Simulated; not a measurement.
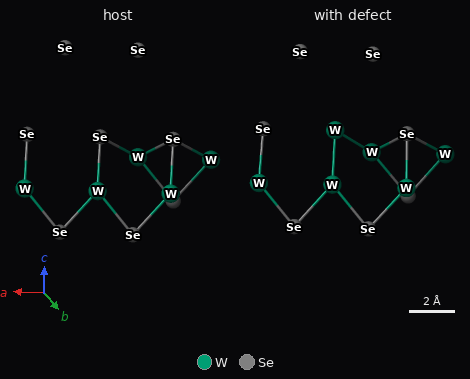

Left: perfect WSe₂. Right: the same region with one point defect, after relaxing the atoms in a supercell of 42 sites. The picture is a ball-and-stick view of the atoms within 5.4 Å of one point, in a slice 3.4 Å thick across the line of sight, seen from a free direction.

Theory: DFT PBE, scalar-relativistic, plane waves, PAW. (plane-wave cutoff 420 eV; k-point mesh 2 × 2 × 2; occupations gaussian; smearing width 0.01 eV; no spin polarisation) The cell is small and the k-mesh coarse, so the numbers are rough. The axes drawn are those of the host's conventional cell.

Which defect is it?

Answer. A selenium atom is replaced by tungsten.

The charge state of the cell is 0.

What does the relaxation do around it?

Answer. In the host the Se atom has 3 W at 2.55 Å; the W atom ends with 3 W at 2.53 Å. Of the host's atoms, a selenium atom moves furthest from its site, by 0.34 Å. The W atom itself moves about 0.36 Å from where it was put, the exact value depending on how a shift of the host is counted. Relaxing the atoms from the host's sites lowers the energy by 0.19 eV. At a tolerance of 0.02 Å the relaxed supercell has space group P3.

Limits of the set-up: without a dispersion correction the spacing of layers or molecules that only dispersion holds together is unreliable.

Wall-clock times with 42 atoms in the input, where recorded: PBE single point, 29 s on 4 threads of Arm Neoverse V2; PBE relaxation, 5.8 min on 4 threads of virtual AMD Turin (Zen 5). The times give a sense of scale, and aren't a controlled comparison. The machines were shared with other jobs. The program was a development build.
